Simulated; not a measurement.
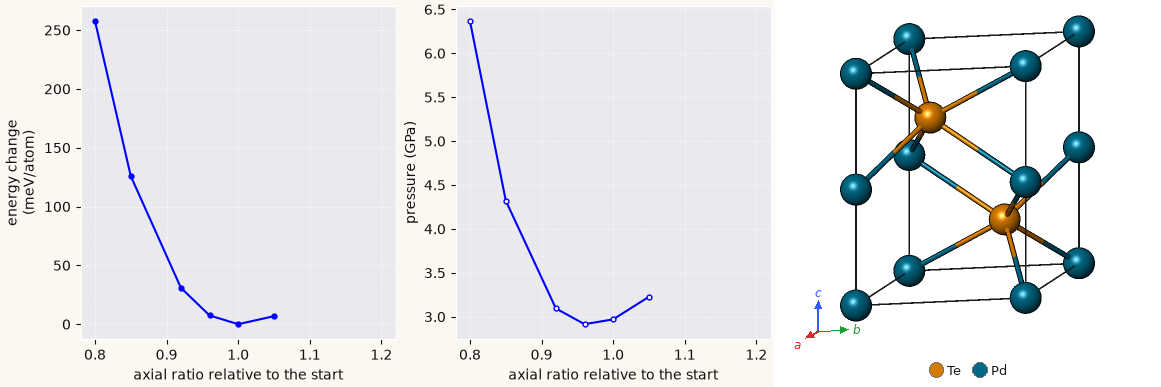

The picture above shows the energy change and pressure against relative axial ratio for TePd, space group P6_3/mmc (No. 194). The cell is drawn beside the plot.

Starting cell:
```xyz
4
Lattice="4.1521 0.0000 0.0000 -2.0760 3.5958 0.0000 0.0000 0.0000 5.6719" Properties=species:S:1:pos:R:3 pbc="T T T"
Te    0.0000    2.3972    1.4180
Te    2.0760    1.1986    4.2539
Pd    0.0000    0.0000    0.0000
Pd    0.0000    0.0000    2.8359
```

Method: deformation of a crystal at fixed volume, lengths along the axis scaled against those across it, fractional coordinates fixed, by plane-wave density functional theory with PAW datasets, free energies less that of the undisturbed cell, pressure positive in compression; scalar-relativistic. Level: r2SCAN, no spin polarisation.

```csv
setting,value
wave cutoff,500 eV
k mesh,12×12×10
occupations,Gaussian
smearing width,0.15 eV
k shift,"(0, 0, 0) (mesh steps)"
start,as given
path,axial
axis direction,"(0, 0, 1) (Cartesian unit vector)"
```

The points at relative axial ratio 1.10 and 1.20 are left out of the plot. What values does the calculation give there?

| axial ratio relative to the start | energy change (meV/atom) | pressure (GPa) |
| --- | --- | --- |
| 1.10 | 25 | 3.567 |
| 1.20 | 76 | 4.134 |

Keep in mind: reference crystal is not relaxed; the atomic fractions, and in a volume scan the shape, are frozen while scaling, which makes layered, chain and framework solids too stiff.

Run times: 8 of the runs behind this (r2SCAN single point; inputs of 4 atoms) needed 49 to 72 s of wall time each (median 53 s), on one thread of Arm Neoverse V1. Launch command: `dft run input.yaml --threads 1 --pin off --max-ram 2560MiB --backend cpu --events-out ev --progress --plain --runs-dir out`. The hosts were shared, so the times are rough. The program was a development build.
